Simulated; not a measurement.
System: Ge₂Sb₂Te₅.

```
Ge Sb Te
1.0
     4.20246    0.00000    0.00000
    -2.10123    3.63944    0.00000
     0.00000    0.00000   17.09998
Ge Sb Te
2 2 5
Direct
  0.00000 0.00000 0.33809
  0.00000 0.00000 0.66191
  0.33333 0.66667 0.11674
  0.66667 0.33333 0.88326
  0.00000 0.00000 0.00000
  0.33333 0.66667 0.78107
  0.66667 0.33333 0.21893
  0.33333 0.66667 0.42071
  0.66667 0.33333 0.57929
```

Space group P-3m1; a cell that goes back to a database of computed crystals (as listed there, or changed since), not necessarily the ambient phase.

Computed with an electronic-structure code, DFT PBEsol, scalar-relativistic, plane waves, PAW.

Question: What can the converged valence pseudo-density and electron localisation function tell about the bonding?

Answer: Ge–Te (2.81 Å): ρ is about 0.36 e/Å³ halfway; the ELF peaks at about 0.70 in the valence shell of Te, 1.3 Å from its nucleus, and is about 0.70 at the midpoint.
Sb–Te (2.99 Å): ρ at the midpoint is about 0.31 e/Å³; the ELF peaks at about 0.65 in the valence shell of Te, 1.3 Å from its nucleus, and is about 0.60 at the midpoint.
Sb–Te (3.14 Å): the density is about 0.24 e/Å³ at the midpoint; the ELF peaks at about 0.60 in the valence shell of Te, 1.3 Å from its nucleus, and is about 0.45 at the midpoint.
Ge–Te (3.17 Å): ρ is about 0.19 e/Å³ halfway; the ELF is about 0.35 at the midpoint.

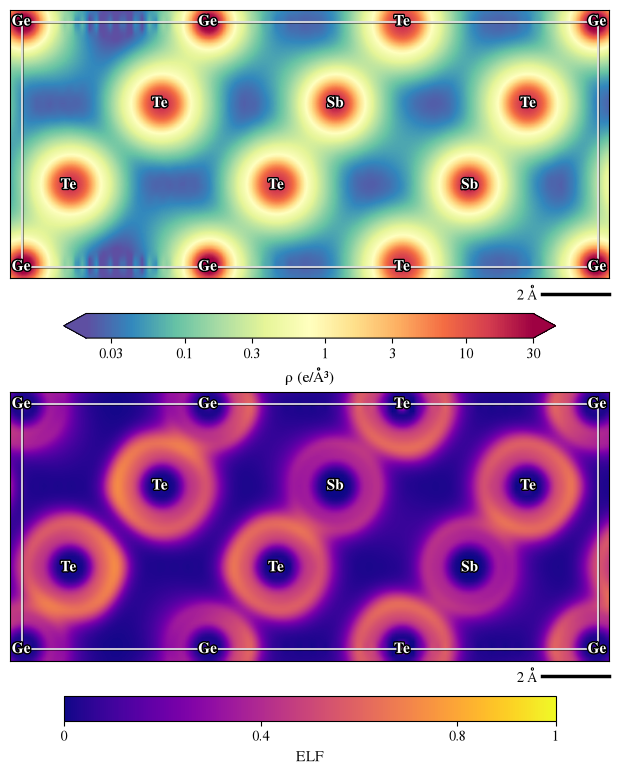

Computed valence pseudo-density and electron localisation function on the (110) plane of the conventional cell, in this order. 

The density is the valence pseudo-density of a PAW calculation; it isn't the true density close to the nuclei.

Timing: a run of the PBEsol cell relaxation behind this (9 atoms in its input) took 3.3 min of wall time on 2 threads of Arm Neoverse V2, with a peak memory of 1 GiB. Command: `dft run input.yaml --threads 2 --pin off --max-ram 5120MiB --backend cpu --events-out ev --progress --plain --runs-dir out`. The host was shared, and the program was a development build.
